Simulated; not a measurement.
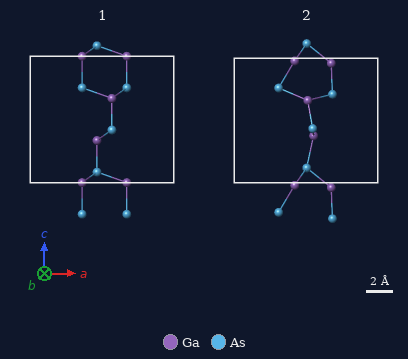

Two geometries of a wire of composition GaAs, drawn at one scale. One is the start of a relaxation, the other its converged end. A ball-and-stick model of the cell of the calculation, with the vacuum cut short, seen along the b axis.

Theory: DFT PBE, scalar-relativistic, plane waves, PAW. Settings: plane-wave cutoff 420 eV; k-point mesh 1 × 1 × 6; occupations gaussian; smearing width 0.05 eV; collinear spin; cell relaxed at fixed a, b, alpha, beta, gamma; force threshold 0.02 eV/Å; at most 45 steps.

> Which geometry has the lower energy?

Structure 2 is the relaxed one. Case: wire along [1 1 1], 12 atoms a period. Over 19 accepted moves (21 points after the start) the energy falls by 3.920 eV per cell of the calculation. The largest force component goes from 1 to 0.018 eV/Å. The line search rejected the trial step at point 17 of the run, counted from 0. The SCF was repeated once at an unchanged geometry on a basis and grid sized afresh for the cell, which shifted the energy by 0.8 meV per cell of the calculation at most. A Ga atom moves most relative to the centre of the atoms: 1.08 Å. By element the largest moves are Ga 1.08 Å, As 1.03 Å. Along the periodic axis the drawn cell goes c 9.951 → 9.792 Å (−1.6 %). Among the contacts that change: As–As 4.063 → 2.386 Å, As–Ga 2.488 → 2.385 Å, As–Ga 2.488 → 2.588 Å, As–Ga 2.488 → 2.444 Å. New near contacts form, among them: As–As (4.06 → 2.39 Å). Among the angles between lasting bonds that change: As–Ga–As 109.5° → 152.0°, Ga–As–Ga 109.5° → 72.6°, Ga–As–Ga 109.5° → 81.0°. The program noted that the starting moments weren't kept. The run took 7.9 min on 4 threads of AMD EPYC 9R45 96-Core Processor (Zen 5) (shared host), peak memory 4.1 GiB.
